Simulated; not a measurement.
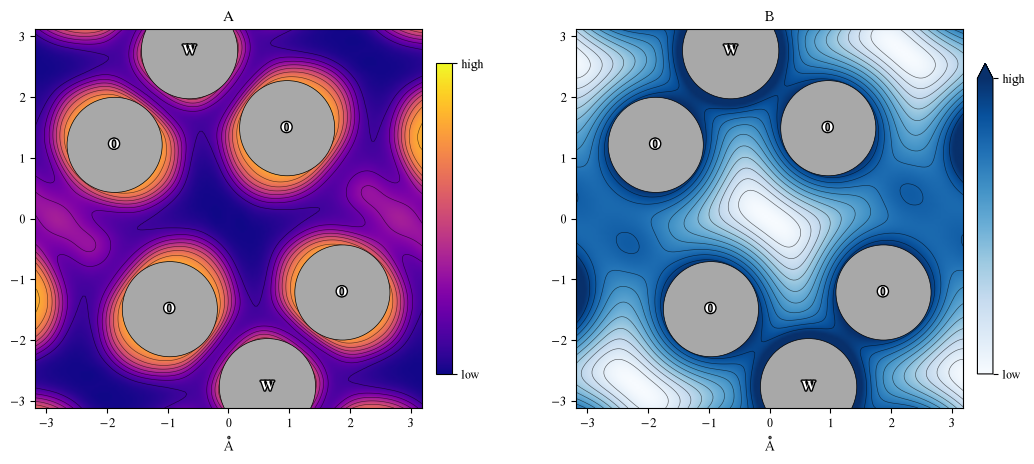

WO2: 2 fields on the (111) plane of the conventional cell, with unlabelled colour scales. Grey discs cover the atomic cores.

Space group P4₂/mnm; PAW files of the earlier set (soft_1).

Level of theory: DFT PBE, scalar-relativistic, plane waves, PAW.

Q: The panels show electron localisation function and valence pseudo-density in some order. Assign them.

A: Panel A: electron localisation function. Panel B: valence pseudo-density. From the grid: W–O (1.98 Å): ρ at the midpoint is about 0.86 e/Å³; the ELF peaks at about 0.80 in the valence shell of O, 0.6 Å from its nucleus, and drops to about 0.20 between the two atoms. W–O (2.06 Å): the density is about 0.73 e/Å³ at the midpoint; the ELF peaks at about 0.80 in the valence shell of O, 0.6 Å from its nucleus, and drops to about 0.15 between the two atoms.

Time and hardware: the PBE cell relaxation behind this (6 atoms in its input) took 52 s (wall time) on 4 threads of Arm Neoverse N1, with a peak memory of 0.58 GiB. The host was shared, and the program was a development build.
